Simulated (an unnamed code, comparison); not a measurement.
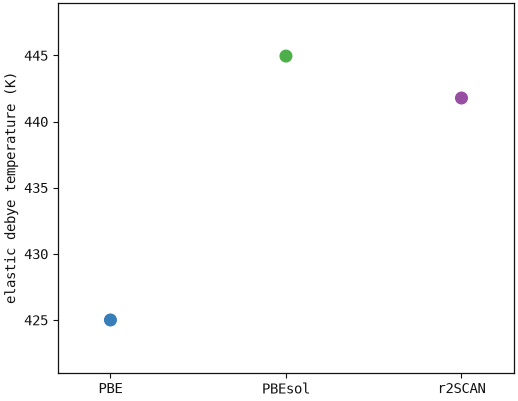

The plot gives the elastic Debye temperature of Ir, space group Fm-3m (No. 225) by several levels of theory; the measured value is left out.

Starting cell:
```
CELL_PARAMETERS angstrom
0.00000 1.91560 1.91560
1.91560 0.00000 1.91560
1.91560 1.91560 0.00000
ATOMIC_POSITIONS crystal
Ir 0.00000 0.00000 0.00000
```

How it was computed, with the unnamed code: density functional and related methods for the ideal system with static nuclei, beside a published experiment.

The measurement: fit of specific heat; bulk iridium, literature value.

Settings: PBE: 420 eV, k mesh 20×20×20, own relaxed cell; PBEsol: 420 eV, k mesh 20×20×20, own relaxed cell; r2SCAN: 500 eV, k mesh 20×20×20, own relaxed cell.

Where a cell is printed it is the start; the values come from the cell relaxed at the level named.

### Where does the measured value lie?

The measured value is 420 K. Nearest: PBE. From nearest to farthest: PBE 425.0 (+1.2 %); r2SCAN 441.8 (+5.2 %); PBEsol 445.0 (+5.9 %) (values in K). All levels lie above the measurement.

Caveats: measured value quoted from an earlier experiment; about the measurement: literature value from specific heat fit, cited for comparison; resistivity fits give much lower values (290-308 K); about the measurement and the calculation: the calorimetric Debye temperature equals the elastic one in the low-temperature limit; the computed value is for static nuclei and the fit range is not stated; runs made as convergence tests (coarser mesh, lower cutoff, thinner slab) are left out here.

Notes kept with the whole set of runs made for this paper; some concern runs or levels that aren't shown here:
- The levels marked 'coarse k mesh' or 'cutoff lowered' are unconverged on purpose, to show what the saving costs.
- A check of the database entry that serves as start cell says: 0.1 to 0.3 % short, probably kX units; entry of 1933. It is no reference to that extent; relaxed levels don't depend on it.

Timing: 11 of the runs behind this (unnamed code) took 2.2 s to 3.5 min of wall time each (median 16 s), on one thread of various AMD EPYC, Arm Neoverse and Intel Xeon processors (where recorded). Among them: PBEsol cell relaxation, 5.7 s; PBE cell relaxation (3 runs), 2.2 to 26 s each; PBE+D3(BJ) cell relaxation, 16 s; r2SCAN cell relaxation, 29 s; PBEsol elastic-constant run, 57 s; r2SCAN elastic-constant run, 3.5 min. Launch command: `dft run input.yaml --threads 1 --pin off --max-ram 2560MiB --backend cpu --events-out ev --progress --plain --runs-dir out`. This isn't a like-for-like benchmark. Some hosts were shared, and the unnamed code was a development build.
